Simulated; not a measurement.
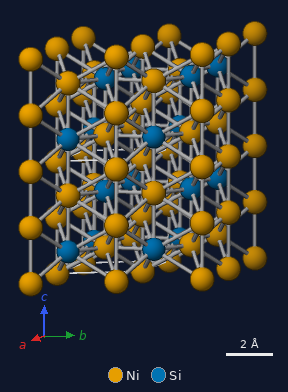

Starting structure of crystalline SiNi2 (set up in P6_3/mmc). A ball-and-stick model of the cell of the calculation, repeated 2 × 2 × 2 with one cell outlined, seen slightly off an axis.

The run lets cell and atoms move.

Computed with Kohn-Sham DFT of a periodic cell, PBE, built-in PAW.

Input
```yaml
crystal:
  lattice:
    - [3.836, 0.0, 0.0]
    - [-1.918, 3.3220734489, 0.0]
    - [0.0, 0.0, 4.948]
  atoms:
    - { symbol: Ni, position: [0.6666666667, 0.3333333333, 0.75], spin: 1.0 }
    - { symbol: Ni, position: [0.3333333333, 0.6666666667, 0.25], spin: 1.0 }
    - { symbol: Ni, position: [0.0, 0.0, 0.5], spin: 1.0 }
    - { symbol: Ni, position: [0.0, 0.0, 0.0], spin: 1.0 }
    - { symbol: Si, position: [0.6666666667, 0.3333333333, 0.25] }
    - { symbol: Si, position: [0.3333333333, 0.6666666667, 0.75] }
hamiltonian:
  xc: pbe
  pseudopotentials: { kind: paw }
magnetization:
  spin_polarized: true
kpoints:
  mp_grid: { grid: [6, 6, 5] }
scf:
  occupations: { method: fermi_dirac, width: 0.05 }
output:
  forces: true
  stress: true
  eigenvalues: true
  write_density: true
  write_potential: true
  elf: true
  volumetric_format: npy
relax:
  f_tol: 0.01
  max_steps: 40
  cell: { stress_tol: 0.05 }
```

Run as
```bash
dft run input.yaml --threads 2 --pin off --max-ram 5632MiB --backend cpu --events-out ev --progress --plain --runs-dir out
```

Q: Where does the relaxation end?

A: The energy falls by 18.3 meV per atom in 3 accepted moves (4 points after the start). All forces vanish by symmetry, so only the cell relaxes. Pressure: 11.19 GPa at the start and 0.01 GPa at the end. At 1 point the geometry stayed and the basis and grid were re-selected for the new cell (energy shift of 0.2 meV per atom at most each time). No atom moves by more than 0.005 Å relative to the cell. The drawn cell changes as follows: a = b 3.836 → 3.912 Å (+2.0 %), c 4.948 → 4.990 Å (+0.8 %); the volume changes by +4.9 %. Near-neighbour distances that change, for instance: Ni–Si 2.215 → 2.258 Å, Ni–Si 2.537 → 2.580 Å, Ni–Ni 2.537 → 2.580 Å, Ni–Ni 2.474 → 2.495 Å. The space group stays P6_3/mmc (No. 194). The program noted that the starting moments weren't kept. Cost: 28 s on 2 threads of Arm Neoverse V2, on a shared host, peak memory 0.42 GiB.

After the run, drawn alike:

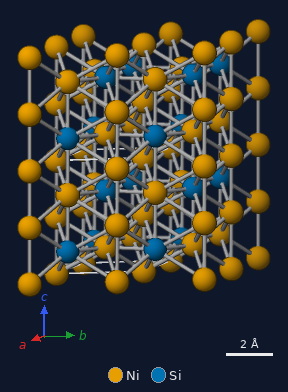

Limits of the set-up: only the magnetic order of this start and cell was tried (total moment 0.0 μB per cell).
